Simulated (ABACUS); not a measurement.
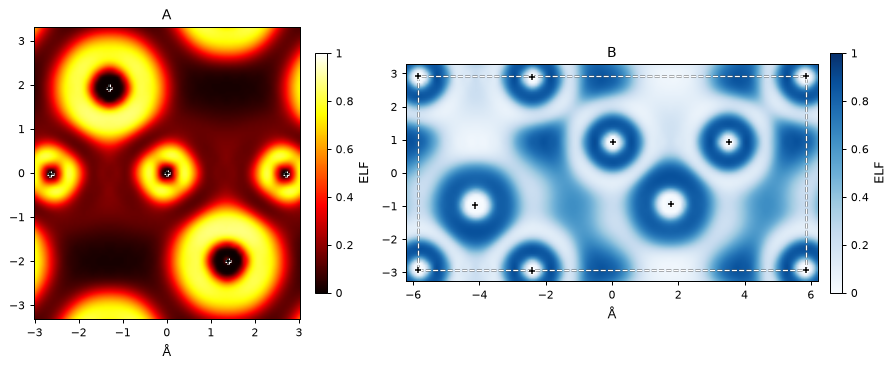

The electron localisation function of 2 systems, each on a plane through atoms (crosses mark nuclei in the plane).

The calculation used ABACUS, Kohn-Sham DFT of a periodic cell, PBE, PseudoDojo NC SR 0.4.1 PBE standard.

System 1: Hf₂S, the (110) plane of the conventional cell. Space group P1; a structure from a database of computed crystals, not necessarily the ambient phase; changed on purpose from its base cell (atoms moved at random by about 0.05 A); not relaxed (largest force 0.7 eV/Å); computed pressure about 2 GPa in this cell.

```xyz
6
Lattice="1.6871 -2.9222 0.0000 1.6871 2.9222 0.0000 0.0000 0.0000 11.7174" Properties=species:S:1:pos:R:3 pbc="T T T"
Hf    1.7258   -0.9943    1.1760
Hf    1.6799    1.0022    7.0563
Hf    1.6598   -0.9671    4.6239
Hf    1.6318    0.9928   10.5740
S     3.3253   -0.0112    2.9086
S     1.6947    2.8711    8.8090
```

System 2: NiS, the (110) plane of the conventional cell. Space group P1; changed on purpose from its base cell (atoms moved at random by about 0.05 A); spin-polarised, but the moments vanished.

```cif
data_structure
_symmetry_space_group_name_H-M 'P 1'
_symmetry_Int_Tables_number 1
_cell_length_a 3.4250
_cell_length_b 3.4250
_cell_length_c 5.3400
_cell_angle_alpha 90.000
_cell_angle_beta 90.000
_cell_angle_gamma 120.000
_cell_volume 54.25
loop_
_atom_site_label
_atom_site_type_symbol
_atom_site_fract_x
_atom_site_fract_y
_atom_site_fract_z
_atom_site_occupancy
Ni1 Ni 0.99100 0.98771 0.49404 1
Ni2 Ni 0.99879 0.00227 0.99957 1
S1 S 0.64771 0.32092 0.75287 1
S2 S 0.33334 0.67724 0.24887 1
```

Which map belongs to which system?

Answer. Panel A is system 2, NiS: the plane holds Ni and S. Ni–S (2.34 Å): the ELF peaks at about 0.85 in the valence shell of S, 0.8 Å from its nucleus, and is about 0.45 at the midpoint. Panel B is system 1, Hf₂S: the plane holds Hf and S. Hf–S (2.56 Å): the ELF peaks at about 0.85 in the valence shell of S, 0.8 Å from its nucleus, and is about 0.30 at the midpoint.

Time and hardware: of two timed runs behind this (PBE single point; inputs of 4 to 6 atoms), the shorter took 97 s of wall time and the longer 9.5 min, on 4 MPI ranks of Intel Xeon 6975P-C (Granite Rapids) or Intel Xeon Platinum 8259CL (Skylake/Cascade Lake). Launch command: `OMP_NUM_THREADS=1 mpirun -np 4 abacus > log`. The hosts were shared with other jobs, which can slow a run.
